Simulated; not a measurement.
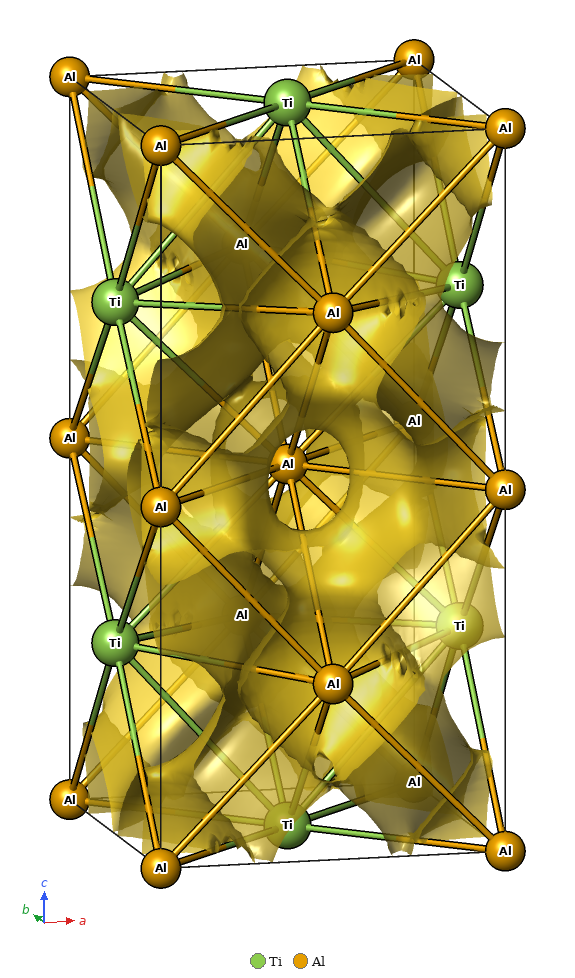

*Ti$_{3}$Al$_{5}$. Isosurface of the electron localisation function at 0.55 (yellow), seen at an oblique angle. Only the valence region is drawn (cores and ρ < 0.01 e/Å³ removed). Sticks mark near contacts.*

Space group Pmmm; a structure from a database of computed crystals, not necessarily the ambient phase; changed on purpose from its base cell (volume × 0.94, shape and atoms relaxed); computed pressure about 8 GPa in this cell; computed without spin polarisation.

All numbers below come from DFT PBEsol, scalar-relativistic, plane waves, PAW.

In a PAW calculation such maps are meaningful between the atoms, not at the nuclei.

Describe the localisation domains.

Answer. At this value the surface marks out one network that runs through the whole crystal, counted in one cell of 8 atoms. Regions shared between cells count once. Profiles from the grid: Ti–Al (2.66 Å): the ELF is about 0.35 at the midpoint. Al–Al (2.70 Å): the ELF peaks at about 0.70 between the atoms.

Time and hardware: the PBEsol fixed-volume relaxation behind this (8 atoms in its input) needed 32 s of wall time on 2 threads of Intel Xeon 6975P-C (Granite Rapids), with a peak memory of 0.77 GiB. The host was shared with other jobs. The program was a development build.
